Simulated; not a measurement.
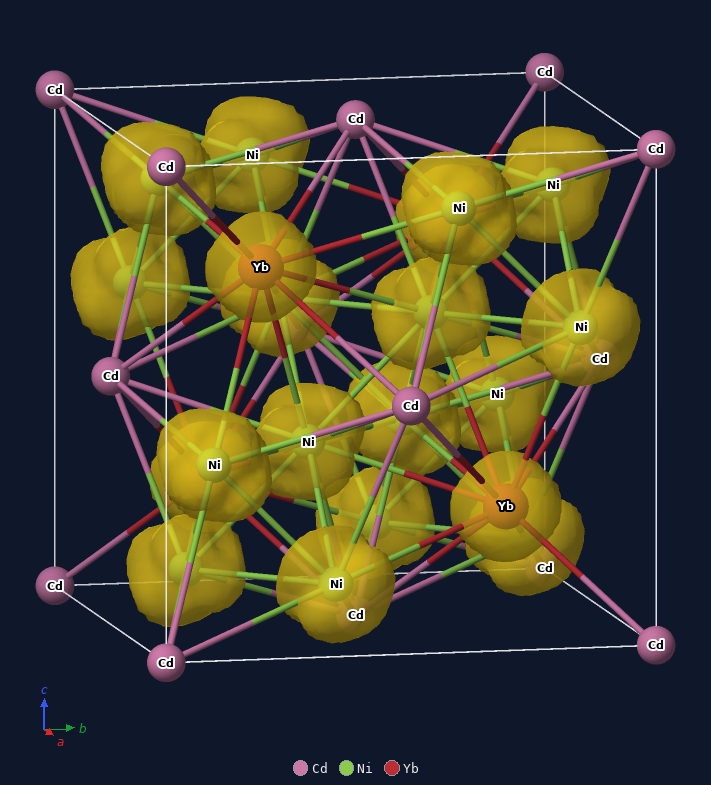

The picture shows: YbCdNi4. Isosurface of the magnetisation density (up minus down) at +0.02 e/Å³ (yellow), seen slightly off an axis. Sticks mark near contacts.

Space group F-43m; a cell that goes back to a database of computed crystals (as listed there, or changed since), not necessarily the ambient phase; no Hubbard U on the f states and no spin–orbit coupling; spin-polarised.

The calculation used an electronic-structure code, DFT r2SCAN, scalar-relativistic, plane waves, PAW.

### Describe the spin distribution.

The largest spin moments sit on Ni: +0.3 μB (×16) in one cell of 24 atoms, with smaller moments on other sites: Yb (up to +0.25 μB): parallel moments (a ferromagnetic arrangement) in this solution. The cell of the calculation (6 atoms) carries 1.4 μB of net spin moment.

Time and hardware: the r2SCAN cell relaxation behind this (6 atoms in its input) took 96 s of wall time on 8 threads of Arm Neoverse V1, with a peak memory of 1.1 GiB. The host was shared, and the program was a development build.
